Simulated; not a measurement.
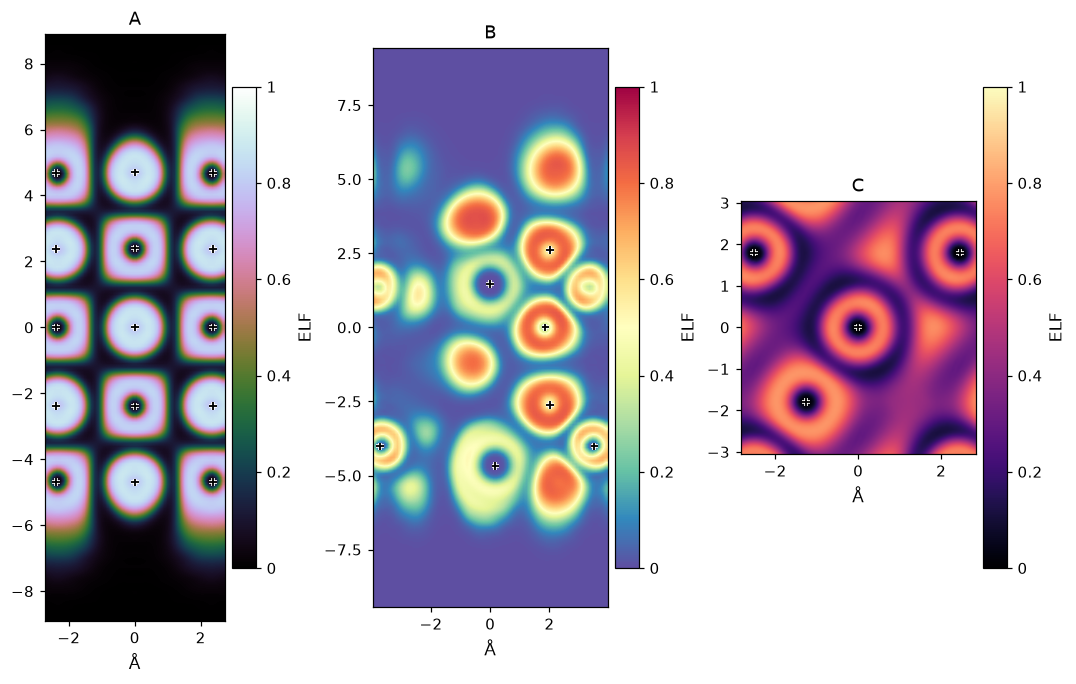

The ELF of 3 systems, each on a plane through atoms (crosses mark nuclei in the plane).

Level of theory: DFT PBE, scalar-relativistic, plane waves, PAW.

System 1: Ta2C, the (110) plane of the conventional cell. Space group P-3m1.

```
Ta C
1.0
     1.56081    1.99183   -1.82783
    -3.12161    0.00000    0.00000
     0.00000    3.35466    3.65566
Ta C
2 1
Direct
  0.33333 0.66667 0.25289
  0.66667 0.33333 0.74711
  0.00000 0.00000 0.00000
```

System 2: LuN (slab), the (110) plane of the calculation cell, a cut from vacuum to vacuum. Built by placing these elements on a known structure type.

```yaml
crystal:
  lattice:
    - [3.36726, 0.00000, 0.00000]
    - [0.00000, 3.36726, 0.00000]
    - [0.00000, 0.00000, 24.52404]
  atoms:
    - { symbol: Lu, position: [0.00000, 0.00000, 0.30830] }
    - { symbol: N, position: [0.50000, 0.50000, 0.30897] }
    - { symbol: Lu, position: [0.50000, 0.50000, 0.40292] }
    - { symbol: N, position: [0.00000, 0.00000, 0.40230] }
    - { symbol: Lu, position: [0.00000, 0.00000, 0.50000] }
    - { symbol: N, position: [0.50000, 0.50000, 0.50000] }
    - { symbol: Lu, position: [0.50000, 0.50000, 0.59708] }
    - { symbol: N, position: [0.00000, 0.00000, 0.59770] }
    - { symbol: Lu, position: [0.00000, 0.00000, 0.69170] }
    - { symbol: N, position: [0.50000, 0.50000, 0.69103] }
```

System 3: Ti2Pb2O7 (slab), the (11̄0) plane of the calculation cell, a cut from vacuum to vacuum. Computed without spin polarisation.

```xyz
22
Lattice="4.7790 0.0000 0.0000 0.0000 5.4297 0.0000 0.0000 0.0000 25.8594" Properties=species:S:1:pos:R:3 pbc="T T T"
O     2.0958    4.1222    7.6846
O     2.0958    1.3075    7.6846
Ti    2.3857    0.0000    8.9104
Pb    0.4128    2.7148    8.2592
O     4.1740    0.0000    9.3288
O     1.6601    1.3505   10.3189
O     1.6601    4.0792   10.3189
Ti    2.1153    2.7148   11.5578
Pb    0.1461    0.0000   11.4575
O     3.8632    2.7148   11.7608
O     1.4226    4.0722   12.9297
O     1.4226    1.3575   12.9297
Ti    2.1152    0.0000   14.3015
Pb    0.1463    2.7148   14.4016
O     3.8631    0.0000   14.0988
O     1.6598    1.3643   15.5407
O     1.6598    4.0654   15.5407
Ti    2.3857    2.7148   16.9490
Pb    0.4130    0.0000   17.6004
O     4.1739    2.7148   16.5301
O     2.0960    4.0223   18.1745
O     2.0960    1.4074   18.1745
```

> Match each panel to its system.

Panel A is system 2, LuN: the plane holds Lu and N. Lu–N (2.30 Å): the ELF peaks at about 0.80 in the valence shell of N, 0.6 Å from its nucleus, and drops to about 0.15 between the two atoms; no localised pair shows between them. Panel B is system 3, Ti2Pb2O7: the plane holds Ti, Pb and O. Panel C is system 1, Ta2C: the plane holds Ta and C. Ta–C (2.20 Å): the ELF peaks at about 0.75 in the valence shell of C, 0.7 Å from its nucleus, and is about 0.25 at the midpoint.

Wall time of the runs: PBE single point (3 atoms), 3.7 s on 8 threads of Arm Neoverse V1; PBE relaxation (2 runs, 10 to 22 atoms), 79 s to 8.3 min each on 4 threads of Arm Neoverse V2. Launch command of the longest: `dft run input.yaml --threads 4 --pin off --max-ram 9216MiB --backend cpu --events-out ev --progress --plain --runs-dir out`. This isn't a like-for-like benchmark. The hosts were shared, so the times are rough. The program was a development build.
